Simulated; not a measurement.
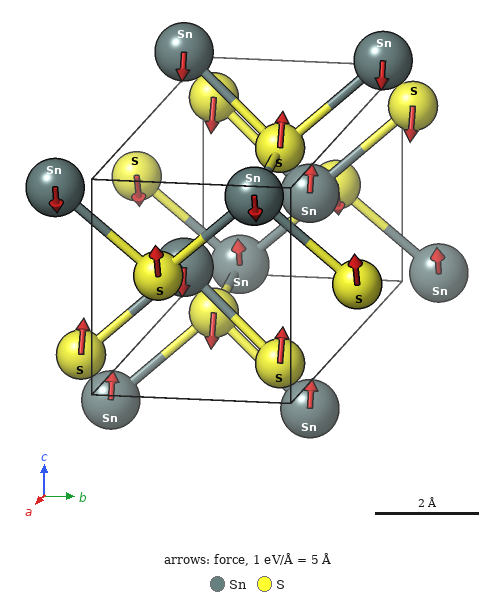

Starting geometry of crystalline SnS (set up in Pnma) with the computed forces as red arrows. The picture is a ball-and-stick view of the cell of the calculation, reduced to other axes, seen slightly off an axis. Lengths and directions refer to the drawn axes.

The start goes back to a measured structure.

Computed with DFT, PAW plane waves, r2SCAN.

The input:
```yaml
crystal:
  lattice:
    - [3.95917239, 0.0, 0.0]
    - [0.0, 4.30734081, 0.0]
    - [0.0, 0.0, 11.12149429]
  atoms:
    - { symbol: Sn, position: [0.25, 0.115, 0.118] }
    - { symbol: Sn, position: [0.25, 0.385, 0.618] }
    - { symbol: Sn, position: [0.75, 0.885, 0.882] }
    - { symbol: Sn, position: [0.75, 0.615, 0.382] }
    - { symbol: S, position: [0.75, 0.522, 0.15] }
    - { symbol: S, position: [0.75, 0.978, 0.65] }
    - { symbol: S, position: [0.25, 0.478, 0.85] }
    - { symbol: S, position: [0.25, 0.022, 0.35] }
  symmetry: { tolerance: 0.0003 }
kpoints:
  mp_grid: { grid: [7, 6, 3], shift: [0, 0, 0] }
magnetization:
  spin_polarized: false
scf:
  occupations: { method: gaussian, width: 0.2956 }
  lower_state_search: "off"
hamiltonian:
  pseudopotentials: { kind: paw }
  xc: r2scan
basis:
  ecutwfc: 500
  fft_grid_basis: typed
relax:
  max_steps: 80
  cell: { p_target: 0.0 }
  f_tol: 0.03
output:
  forces: true
  stress: true
  eigenvalues: true
  bader: true
  populations: true
  elf: true
  write_potential: true
  volumetric_format: npy
  dos:
    e_range: [-12, 8]
    de: 0.05
    projected: { site_lists: { S: [S], Sn: [Sn] } }
checkpoint:
  read: saved_state
```

Run as
```bash
dft run input.yaml --threads 2 --pin off --max-ram 3584MiB --backend cpu --events-out ev --progress --plain --runs-dir out
```

Q: Is this structure relaxed? If not, where do the atoms go?

A: It isn't relaxed: the largest force vector, on S atoms, is 0.15 eV/Å. The final displacements follow the starting forces only in part (cosine between the two patterns 0.78). The largest moves relative to the cell, 0.097 Å, are those of Sn1, Sn2, Sn3 and Sn4. Sn3 goes in a general direction near −c. By element the largest moves are Sn 0.097 Å, S 0.048 Å. The volume changes by +7.7 %, with a 11.121 → 11.351 Å (+2.1 %), b 3.959 → 3.956 Å (−0.1 %), c 4.307 → 4.549 Å (+5.6 %). Near-neighbour distances that change, for instance: Sn1–S5 2.668 → 2.643 Å, Sn1–S8 2.611 → 2.636 Å. Bond angles that change, for instance: S5–Sn4–S8 88.2° → 90.4°, Sn1–S8–Sn4 103.5° → 105.5°. The space group stays Pnma (No. 62). The energy falls by 13.4 meV per atom in 6 accepted moves (7 points after the start). Largest force component: 0.14 eV/Å at the start, 0.0093 eV/Å at the end. Pressure: 1.90 GPa at the start and −0.01 GPa at the end. The SCF was repeated once at an unchanged geometry on a basis and grid sized afresh for the cell, which shifted the energy by 0.2 meV per atom at most.

Run time: the run behind this (8 atoms in its input) needed 3.6 min of wall time on 2 threads (processor not recorded). The program was a development build.
